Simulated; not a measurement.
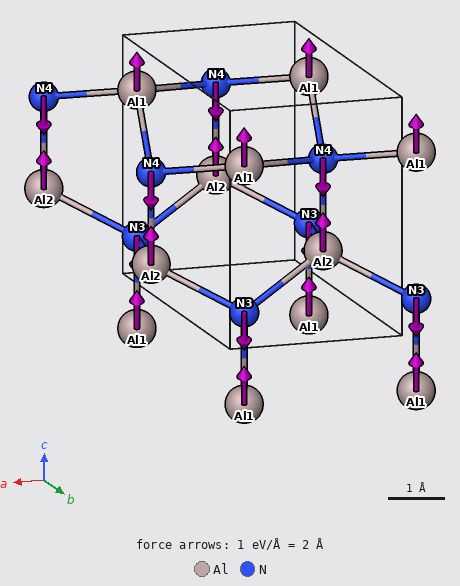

A changed version of a crystal of AlN (set up in P6_3mc), with the computed forces as purple arrows. Besides, the cell is strained by +3.0 % along c and none across it (volume +3.0 %). The picture is a ball-and-stick view of the cell of the calculation, repeated 2 × 2 × 1 with one cell outlined, seen from a free direction.

Level of theory: DFT, PBEsol, all-electron PAW with datasets made for the crystal, scalar-relativistic. Set-up: plane-wave cutoff 360 eV; k-point mesh 11 × 11 × 6; occupations fermi dirac; smearing width 0.02 eV; no spin polarisation.

Question: Describe the distortion and the response.

Answer: The atoms keep their fractional coordinates. No relaxation follows. The energy rises by 13.2 meV per atom. Pressure: 0.4 GPa before, −4.6 GPa after. The principal stresses (compression positive) are −12.2 GPa along c and −0.8 GPa across it. The largest forces, 0.42 eV/Å, act on Al1, Al2, N3 and N4; on N3 it points along −c. The gap on the k-mesh: 4.08 eV before, 3.89 eV after. Near-neighbour distances before and after: Al–N 1.917 → 1.974 Å, Al–N 1.885 → 1.890 Å. The space group stays P6_3mc (No. 186).

Of two timed runs behind this (inputs of 4 atoms), the shorter took 14 s of wall time and the longer 27 s, on one thread of Arm Neoverse V1 or Arm Neoverse V2. Launch command: `dft run input.yaml --threads 1 --pin off --max-ram 6144MiB --backend cpu --events-out ev --progress --plain --runs-dir out`. The hosts were shared with other jobs. The program was a development build.
